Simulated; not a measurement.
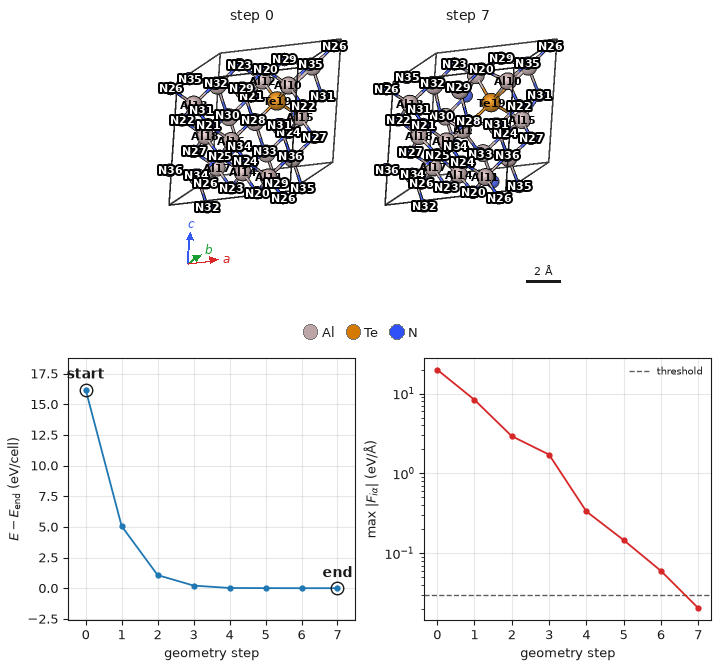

First and last geometry of a relaxation of a defect cell of composition Al₁₈TeN₁₇, with the history of the run. Style: ball-and-stick. Shown: the cell of the calculation (origin shifted), slightly off an axis.

All numbers below come from DFT PBE, scalar-relativistic, plane waves, PAW. Set-up: plane-wave cutoff 420 eV; k-point mesh 2 × 2 × 2; occupations gaussian; smearing width 0.02 eV; mesh shifted by (0.5, 0.5, 0.5); collinear spin; atoms relaxed in a fixed cell; force threshold 0.03 eV/Å; at most 40 steps.

Q: Read the history and describe the run.

A: It converged. Over 7 geometry steps the energy falls by 16.200 eV per cell of the calculation. Largest force component: 20 eV/Å at the start, 0.021 eV/Å at the end. The largest move is that of an Al atom, 0.72 Å along [−1 −1 −1]. By element the largest moves are Al 0.72 Å, N 0.15 Å, Te 0.15 Å. The cell stays as it was. Near-neighbour distances that change, for instance: Al–N 3.103 → 2.248 Å, Al–Te 1.915 → 2.483 Å, Al–Te 1.902 → 2.421 Å, Al–Te 3.103 → 3.241 Å. New bonds form: Al–N (3.10 → 2.25 Å). Among the angles between lasting bonds that change: Te–Al–N 108.2° → 90.1°, Al–N–Al 108.2° → 90.7°, Te–Al–N 110.7° → 96.1°. Cost: 43 s on 8 threads of Arm Neoverse V2, with other jobs on the host, peak memory 1.2 GiB.

```json
{"step": "0", "E − E(0), meV/atom": "0.00", "largest force component, eV/Å": "19.9282"}
{"step": "1", "E − E(0), meV/atom": "-309.38", "largest force component, eV/Å": "8.3462"}
{"step": "2", "E − E(0), meV/atom": "-420.36", "largest force component, eV/Å": "2.9301"}
{"step": "3", "E − E(0), meV/atom": "-444.09", "largest force component, eV/Å": "1.7206"}
{"step": "4", "E − E(0), meV/atom": "-449.53", "largest force component, eV/Å": "0.3347"}
{"step": "5", "E − E(0), meV/atom": "-449.83", "largest force component, eV/Å": "0.1464"}
{"step": "6", "E − E(0), meV/atom": "-449.99", "largest force component, eV/Å": "0.0603"}
{"step": "7", "E − E(0), meV/atom": "-450.00", "largest force component, eV/Å": "0.0206"}
```

Limits of the set-up: the periodic images lie only 7.4 Å apart, so the values are limited by the cell's size.
